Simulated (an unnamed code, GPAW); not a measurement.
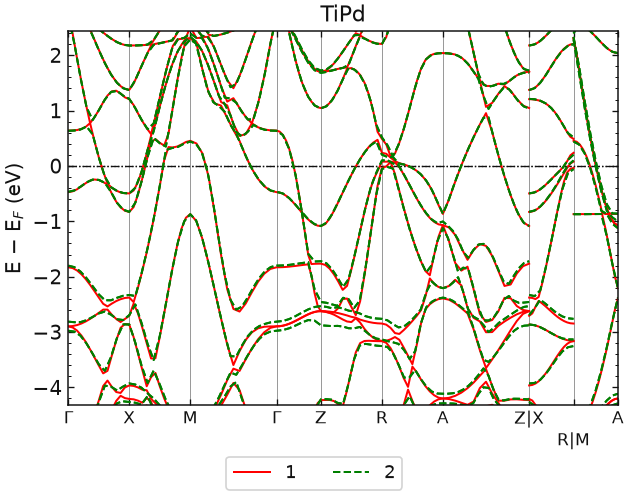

Band structures of TiPd, space group P4/mmm (No. 123), 2 atoms in the cell (a = 2.815 Å, c = 3.866 Å (tetragonal axes)), by two methods on the same cell. Each is counted from its own Fermi level.

> Which curve is which? The methods: PBEsol (unnamed code), PBEsol+SOC (GPAW).

1 is PBEsol (unnamed code); 2 is PBEsol+SOC (GPAW). PBEsol (unnamed code) gives a metal and PBEsol+SOC (GPAW) gives a metal. Spin-orbit coupling splits levels that are degenerate without it.

Settings. PBEsol (unnamed code): unnamed-code PAW, no spin polarisation, no spin-orbit coupling, 9×9×7 k mesh, 420 eV cutoff, Fermi-Dirac smearing of 0.05 eV (unnamed code). PBEsol+SOC (GPAW): PAW data sets generated in the run's folder for this functional, spin-orbit coupling, no magnetisation, 9×9×7 k mesh, 600 eV cutoff, Fermi-Dirac smearing of 0.05 eV (GPAW).

The two runs differ in program as well. The cell is at −4 GPa in PBEsol (unnamed code) and −4 GPa in PBEsol+SOC (GPAW). The cell comes from a database of computed structures, and whether it is the stable form of this composition wasn't checked. PBEsol (unnamed code): the PAW data sets were made with another functional. PBEsol+SOC (GPAW): spin-orbit coupling was added after a scalar SCF, so levels and gaps hold it while energy, forces, pressure and moments don't. PBEsol+SOC (GPAW): this program's spin-orbit splittings come out too wide for heavy elements.

Wall-clock times with 2 atoms in the input: PBEsol band structure in the unnamed code, 2.2 s on 2 threads of Intel Xeon 6975P-C (Granite Rapids). The hosts were shared, and the unnamed code was a development build.
